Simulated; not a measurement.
Geometry relaxation, with input and output: Al$_{23}$FeP$_{24}$ (charge +1) (part 3 of 3)

The same run, continued: Al$_{23}$FeP$_{24}$ (defect cell, 48 atoms in the cell, total charge +1); DFT PBE, scalar-relativistic, plane waves, PAW, spin-polarised; cutoff 420 eV, 2×2×2 k-mesh, Gaussian smearing of 0.01 eV, collinear spins. The structure derives from a Materials Project entry. It belongs to a series of runs on one base structure; here: Fe on a Al site (b), charge +1, atoms relaxed at the host's cell, started again with a moment of 2 μB.

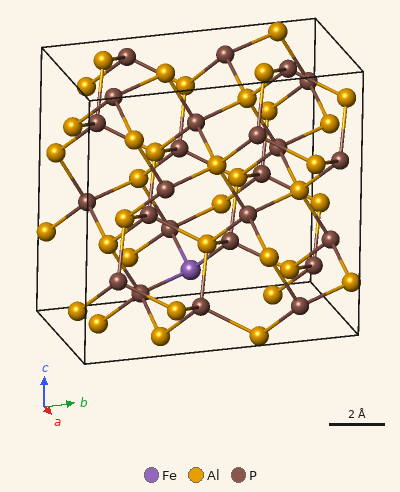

**Figure 1.** The geometry at step 2 of the log (ball-and-stick view of the cell of the calculation, seen slightly off an axis).

Log, continued:
```
  k-point 1 ↓: bands = ["-80.8429", "-46.9780", "-46.9780", "-46.8797", "-6.2401", "-5.8210", "-5.7480", "-5.7142", "-5.4430", "-5.2540", "-5.2270", "-4.9297", "-4.9128", "-4.8765", "-4.8533", "-4.7711", "-4.7595", "-4.7561", "-4.7303", "-4.6628", "-4.6416", "-4.5430", "-4.4041", "-4.3092", "-4.2961", "-4.2490", "-4.2479", "-4.2370", "-0.3216", "-0.2545", "-0.1550", "-0.1219", "-0.1088", "-0.0892", "-0.0803", "-0.0442", "-0.0143", "0.1097", "0.2919", "0.3104", "0.3200", "0.4211", "0.5169", "0.5381", "0.7834", "1.0501", "1.1193", "1.2836", "1.4773", "1.4901", "1.6475", "1.7889", "1.8054", "1.8826", "1.9838", "2.1101", "2.1455", "2.1651", "2.2303", "2.2824", "2.3709", "2.4390", "2.5257", "2.6852", "2.7088", "2.7332", "2.7477", "2.7827", "2.8033", "2.9174", "2.9777", "3.0827", "3.1446", "3.1562", "3.2372", "3.2801", "3.3393", "3.3641", "3.4337", "3.4623", "3.4864", "3.5205", "3.5636", "3.6321", "3.6462", "3.7010", "3.7347", "3.7542", "3.7711", "3.8391", "3.8920", "3.9150", "4.0078", "4.0283", "4.0990", "4.1754", "4.2309", "4.2935", "4.5316", "4.6021", "5.4089", "5.4268", "5.8320", "5.9300", "5.9922", "7.5676", "7.5927", "7.6391", "7.6803", "7.7029", "7.7150", "7.7788", "7.9610", "8.1090", "8.1737", "8.3277", "8.3463", "8.4049", "8.4400", "8.4838", "8.5243", "8.5876", "8.6142", "8.6602", "8.6866", "8.7145", "8.7434", "8.7702", "8.8321", "8.9105", "9.0062", "9.1151", "9.1457", "9.2098", "9.2817", "9.3170", "9.3658", "9.3800", "9.4356", "9.4973", "9.6066", "9.6531", "9.8101", "9.8737", "9.9025", "9.9888", "10.0031", "10.1186", "10.1452", "10.1668", "10.2910"]
--- Relaxed structure (2 steps of the walk, 2 accepted, 0 SCFs on fresh bases) ---
  F+E_penalty+E_count = -35012.22110048 eV   max|allowed force component| = 1.846e-2 eV/Å
  atoms:
    - { symbol: Fe, position: [0.3341125148, 0.5007791814666667, 0.1674458481333333] }
    - { symbol: Al, position: [0.6665412884666667, 0.3355012107333333, 0.00037274796666675325] }
    - { symbol: Al, position: [0.0016497836333334015, 0.6678643890666667, 0.33233767396666675] }
    - { symbol: Al, position: [0.16883454406666662, 0.33370608129999996, 0.4998746218] }
    - { symbol: Al, position: [0.5011977224, 0.6656710072999998, 0.8349831169666668] }
    - { symbol: Al, position: [0.1670394146333333, 0.8332079551333333, 0.002167877400000018] }
    - { symbol: Al, position: [0.4990043406333332, 0.16831645029999998, 0.3345310557333333] }
    - { symbol: Al, position: [0.8340116295666666, 0.5000610171, 0.6665926189] }
    - { symbol: Al, position: [0.8332592855666665, 0.0006782962333332643, 0.16672768376666666] }
    - { symbol: Al, position: [0.3333943504333333, -7.404776666675161e-5, 0.6673449629000001] }
    - { symbol: Al, position: [0.6672434608999999, 0.8339101275666667, 0.5005767942333333] }
    - { symbol: Al, position: [-0.0004400562999999358, 0.1662266103666667, 0.8328932770333333] }
    - { symbol: Al, position: [0.33308912393333334, 0.6666525163333333, 0.5000198752] }
    - { symbol: Al, position: [0.6666865418666666, 0.49975579059999997, 0.33331918299999996] }
    - { symbol: Al, position: [2.441850000001189e-5, 0.8328548191333331, 0.6667550575000001] }
    - { symbol: Al, position: [0.1660036843333333, 0.4991741521999999, 0.8334923620333334] }
    - { symbol: Al, position: [0.4999858496666667, 0.8333532085333333, 0.16642245726666666] }
    - { symbol: Al, position: [0.16657774116666674, -8.239666667020362e-7, 0.3335174700333333] }
    - { symbol: Al, position: [0.5001841366999998, 0.33324440783333326, 0.6666658427000001] }
    - { symbol: Al, position: [0.8333325093666666, 0.6668508033666667, -8.892550000016985e-5] }
    - { symbol: Al, position: [0.8334217241666666, 0.16669108516666659, 0.49952148579999994] }
    - { symbol: Al, position: [0.3325074855333333, 0.1668256953666667, -0.0006629823333333673] }
    - { symbol: Al, position: [0.6661881524666666, 8.839083333339603e-5, 0.8333577518333333] }
    - { symbol: Al, position: [0.00015902869999998015, 0.332670351, 0.16584081886666666] }
    - { symbol: P, position: [0.45492302466666656, 0.6215896913333333, 0.28825635799999993] }
    - { symbol: P, position: [0.7918790125999999, 0.4588457957666666, 0.12536030649999996] }
    - { symbol: P, position: [0.1252524404000001, 0.7916450825333333, 0.4581895656666667] }
    - { symbol: P, position: [0.2921791291, 0.4586936398333333, 0.6252123459333334] }
    - { symbol: P, position: [0.6249784158666667, 0.791522899, 0.9585857737333334] }
    - { symbol: P, position: [0.2920269731666667, 0.9585456792666667, 0.12551246243333353] }
    - { symbol: P, position: [0.6248562323333333, 0.29191910706666674, 0.45831174919999995] }
    - { symbol: P, position: [0.9583074266333333, 0.6249254212333334, 0.7918820176333334] }
    - { symbol: P, position: [0.9585486843, 0.12497409330000014, 0.2915920879] }
    - { symbol: P, position: [0.45825875456666665, 0.12521535096666658, 0.7916407599666667] }
    - { symbol: P, position: [0.7918326154000002, 0.9584992820666668, 0.6251659487333334] }
    - { symbol: P, position: [0.12404528383333335, 0.2907119504999999, 0.9573786171666666] }
    - { symbol: P, position: [0.4579985238333333, 0.7906433333666667, 0.6257941046333334] }
    - { symbol: P, position: [0.7924607712999999, 0.6246651904999999, 0.45731000003333333] }
    - { symbol: P, position: [0.12524203040000004, 0.9565576785333332, 0.7922752837] }
    - { symbol: P, position: [0.29194496783333346, 0.6200574765999999, 0.9639202909666666] }
    - { symbol: P, position: [0.6239766667, 0.9591274379666668, 0.29133185716666665] }
    - { symbol: P, position: [0.2913345112333333, 0.12472267833333331, 0.4584124525333334] }
    - { symbol: P, position: [0.6250791191999999, 0.4580011778999999, 0.7913893449999999] }
    - { symbol: P, position: [0.9580560116666665, 0.7917457858666666, 0.12466784456666646] }
    - { symbol: P, position: [0.9589419503666667, 0.2919086970666668, 0.6232243452] }
    - { symbol: P, position: [0.45339080993333336, 0.2972536242999999, 0.1252783011666666] }
    - { symbol: P, position: [0.7898910118666668, 0.12560861703333326, 0.9585753637333334] }
    - { symbol: P, position: [0.13058695763333333, 0.4586116345, 0.28672414326666656] }
--- Löwdin populations: 48 sites ---
  site symbol       q [e]    m [muB]
     0     Fe     15.1162     3.1646
     1     Al      2.5893     0.0223
     2     Al      2.5897     0.0212
     3     Al      2.5893     0.0223
     4     Al      2.5897     0.0212
     5     Al      2.5893     0.0223
     6     Al      2.5897     0.0212
     7     Al      2.5777     0.0051
     8     Al      2.5777     0.0051
     9     Al      2.5777     0.0051
    10     Al      2.5777     0.0058
    11     Al      2.5785     0.0056
    12     Al      2.5866     0.0196
    13     Al      2.5866     0.0196
    14     Al      2.5771     0.0008
    15     Al      2.5870     0.0244
    16     Al      2.5866     0.0196
    17     Al      2.5764     0.0026
    18     Al      2.5764     0.0026
    19     Al      2.5764     0.0026
    20     Al      2.5771     0.0008
    21     Al      2.5870     0.0244
    22     Al      2.5771     0.0008
    23     Al      2.5870     0.0244
    24      P      5.3975     0.2050
    25      P      5.3255    -0.0016
    26      P      5.3278    -0.0055
    27      P      5.3255    -0.0016
    28      P      5.3278    -0.0055
    29      P      5.3255    -0.0016
    30      P      5.3278    -0.0055
    31      P      5.3285    -0.0022
    32      P      5.3285    -0.0022
    33      P      5.3285    -0.0022
    34      P      5.3292    -0.0115
    35      P      5.3221    -0.0116
    36      P      5.3167     0.0057
    37      P      5.3167     0.0057
    38      P      5.3193    -0.0091
    39      P      5.3503     0.1087
    40      P      5.3167     0.0057
    41      P      5.3254    -0.0106
    42      P      5.3254    -0.0106
    43      P      5.3254    -0.0106
    44      P      5.3193    -0.0091
    45      P      5.3503     0.1087
    46      P      5.3193    -0.0091
    47      P      5.3503     0.1087
  spilling = 0.007582 (of n_electrons = 204.000000)
```

Trajectory as extended XYZ (Å, eV, eV/Å), 2 frames, from step=1 to step=2:
```
48
Lattice="-3.8876 6.7336 6.3808 -3.8876 -6.7336 6.3808 7.7752 0.0000 6.3808" Properties=species:S:1:pos:R:3:forces:R:3 step=1 energy=-35012.22110
Fe   -1.9438   -1.1223    6.3958    0.0000   0.0000   0.0009
Al   -3.8927    2.2291    6.3963   -0.0008   0.0039  -0.0064
Al   -0.0188   -4.4860    6.3927    0.0012  -0.0007  -0.0016
Al    1.9330   -1.1102    6.3963    0.0038  -0.0012  -0.0064
Al    1.9559   -1.1075   12.7735   -0.0012  -0.0007  -0.0016
Al   -3.8717   -4.4857    6.3963   -0.0030  -0.0027  -0.0064
Al    0.0068    2.2267    6.3927    0.0000   0.0014  -0.0016
Al   -0.0034    2.2487   12.7659    0.0036   0.0010  -0.0023
Al   -1.9457    5.6062    6.3851   -0.0026   0.0026  -0.0023
Al    3.8929    2.2454    6.3851   -0.0009  -0.0036  -0.0023
Al   -1.9438   -1.1223   12.7727    0.0000   0.0000   0.0022
Al    5.8314   -1.1223    6.3724    0.0000   0.0000  -0.0058
Al    0.0012   -2.2461    9.5697    0.0050  -0.0044  -0.0025
Al   -1.9430    1.1240    9.5697    0.0013   0.0065  -0.0025
Al    1.9463   -5.6079    9.5689   -0.0004   0.0034  -0.0020
Al    3.8946   -2.2434    9.5628   -0.0024  -0.0022   0.0015
Al   -3.8895   -2.2447    9.5697   -0.0063  -0.0021  -0.0025
Al    1.9456    1.1217    3.1910    0.0020   0.0004  -0.0025
Al    1.9434    1.1241    9.5719   -0.0014   0.0015  -0.0025
Al   -5.8328    1.1210    9.5719   -0.0006  -0.0019  -0.0025
Al   -0.0042    4.4895    9.5689   -0.0027  -0.0020  -0.0020
Al   -1.9464    1.1156    3.1819   -0.0008   0.0032   0.0015
Al    3.8893    4.4852    9.5689    0.0031  -0.0014  -0.0020
Al   -0.0045   -2.2390    3.1819    0.0031  -0.0009   0.0015
P    -1.9438   -1.1223    8.7084    0.0000   0.0000   0.0190
P    -3.8876    2.2425    8.7806    0.0013  -0.0011   0.0080
P    -0.0020   -4.4872    8.7742    0.0036   0.0003   0.0027
P     1.9421   -1.1212    8.7806   -0.0016  -0.0006   0.0080
P     1.9464   -1.1214   15.1551   -0.0015  -0.0033   0.0027
P    -3.8859   -4.4880    8.7806    0.0003   0.0017   0.0080
P    -0.0006    2.2419    8.7742   -0.0020   0.0030   0.0027
P     0.0021    2.2448   15.1552   -0.0045  -0.0012   0.0047
P    -1.9451    5.6129    8.7744    0.0033  -0.0033   0.0047
P     3.8869    2.2426    8.7744    0.0012   0.0045   0.0047
P    -1.9438   -1.1223   15.1577    0.0000   0.0000   0.0070
P     5.8314   -1.1223    8.7554    0.0000   0.0000   0.0016
P     0.0115   -2.2399   11.9605   -0.0009   0.0019   0.0044
P    -1.9536    1.1299   11.9605   -0.0012  -0.0018   0.0044
P     1.9545   -5.5977   11.9582    0.0005  -0.0016  -0.0010
P     3.9492   -2.2094   11.9700   -0.0015  -0.0007  -0.0042
P    -3.8893   -2.2568   11.9605    0.0021  -0.0001   0.0044
P     1.9468    1.1219    5.5799    0.0018   0.0021  -0.0073
P     1.9426    1.1250   11.9607   -0.0028   0.0005  -0.0073
P    -5.8332    1.1199   11.9607    0.0009  -0.0027  -0.0073
P    -0.0171    4.4915   11.9582    0.0011   0.0013  -0.0010
P    -1.9442    1.0514    5.5891    0.0002   0.0016  -0.0042
P     3.8940    4.4730   11.9582   -0.0017   0.0003  -0.0010
P    -0.0612   -2.2088    5.5891    0.0013  -0.0010  -0.0042
48
Lattice="-3.8876 6.7336 6.3808 -3.8876 -6.7336 6.3808 7.7752 0.0000 6.3808" Properties=species:S:1:pos:R:3:forces:R:3 step=2 energy=-35012.22110
Fe   -1.9438   -1.1223    6.3958    0.0000   0.0000   0.0010
Al   -3.8927    2.2291    6.3963   -0.0009   0.0039  -0.0063
Al   -0.0188   -4.4860    6.3927    0.0012  -0.0008  -0.0015
Al    1.9330   -1.1102    6.3963    0.0038  -0.0012  -0.0063
Al    1.9559   -1.1075   12.7735   -0.0013  -0.0006  -0.0015
Al   -3.8717   -4.4857    6.3963   -0.0029  -0.0027  -0.0063
Al    0.0068    2.2267    6.3927    0.0001   0.0015  -0.0015
Al   -0.0034    2.2487   12.7659    0.0036   0.0010  -0.0023
Al   -1.9457    5.6062    6.3851   -0.0026   0.0026  -0.0023
Al    3.8929    2.2454    6.3851   -0.0010  -0.0036  -0.0023
Al   -1.9438   -1.1223   12.7727    0.0000   0.0000   0.0022
Al    5.8314   -1.1223    6.3724    0.0000   0.0000  -0.0058
Al    0.0012   -2.2461    9.5697    0.0051  -0.0044  -0.0025
Al   -1.9430    1.1240    9.5697    0.0013   0.0066  -0.0025
Al    1.9463   -5.6079    9.5689   -0.0004   0.0034  -0.0020
Al    3.8946   -2.2434    9.5628   -0.0024  -0.0022   0.0014
Al   -3.8895   -2.2447    9.5697   -0.0063  -0.0022  -0.0025
Al    1.9456    1.1217    3.1910    0.0020   0.0004  -0.0024
Al    1.9434    1.1241    9.5719   -0.0014   0.0015  -0.0024
Al   -5.8328    1.1210    9.5719   -0.0006  -0.0020  -0.0024
Al   -0.0042    4.4895    9.5689   -0.0028  -0.0021  -0.0020
Al   -1.9464    1.1156    3.1819   -0.0007   0.0032   0.0014
Al    3.8893    4.4852    9.5689    0.0032  -0.0014  -0.0020
Al   -0.0045   -2.2390    3.1819    0.0031  -0.0010   0.0014
P    -1.9438   -1.1223    8.7084    0.0000   0.0000   0.0185
P    -3.8876    2.2425    8.7806    0.0013  -0.0010   0.0080
P    -0.0020   -4.4872    8.7742    0.0037   0.0001   0.0028
P     1.9421   -1.1212    8.7806   -0.0015  -0.0006   0.0080
P     1.9464   -1.1214   15.1551   -0.0017  -0.0033   0.0028
P    -3.8859   -4.4880    8.7806    0.0002   0.0016   0.0080
P    -0.0006    2.2419    8.7742   -0.0020   0.0031   0.0028
P     0.0021    2.2448   15.1552   -0.0046  -0.0013   0.0047
P    -1.9451    5.6129    8.7744    0.0034  -0.0033   0.0047
P     3.8869    2.2426    8.7744    0.0012   0.0046   0.0047
P    -1.9438   -1.1223   15.1577    0.0000   0.0000   0.0071
P     5.8314   -1.1223    8.7554    0.0000   0.0000   0.0014
P     0.0115   -2.2399   11.9605   -0.0010   0.0019   0.0045
P    -1.9536    1.1299   11.9605   -0.0011  -0.0018   0.0045
P     1.9545   -5.5977   11.9582    0.0005  -0.0017  -0.0011
P     3.9492   -2.2094   11.9700   -0.0012  -0.0005  -0.0041
P    -3.8893   -2.2568   11.9605    0.0021  -0.0001   0.0045
P     1.9468    1.1219    5.5799    0.0020   0.0022  -0.0073
P     1.9426    1.1250   11.9607   -0.0029   0.0006  -0.0073
P    -5.8332    1.1199   11.9607    0.0009  -0.0028  -0.0073
P    -0.0171    4.4915   11.9582    0.0012   0.0013  -0.0011
P    -1.9442    1.0514    5.5891    0.0001   0.0013  -0.0041
P     3.8940    4.4730   11.9582   -0.0018   0.0004  -0.0011
P    -0.0612   -2.2088    5.5891    0.0011  -0.0008  -0.0041
```

Key numbers:

```tsv
quantity	value
outcome	converged
electrons treated	204
free energy	−35012.2211 eV
Fermi energy	5.036 eV
gap on the k-point mesh	none (metallic)
net moment of the cell	4.00 μB
integrated absolute moment	4.38 μB
final volume	1002.21 Å³
largest force (length of the vector) at the end	0.018 eV/Å
hardware	4 threads of Intel Xeon (Emerald Rapids), 32 GiB of memory available, shared host
wall time	33 s (CPU time 2 min)
peak memory	3.1 GiB
```

Remarks:

The cell is charged and computed with a neutralising background, so its energy and pressure depend on the cell and aren't those of a real crystal.
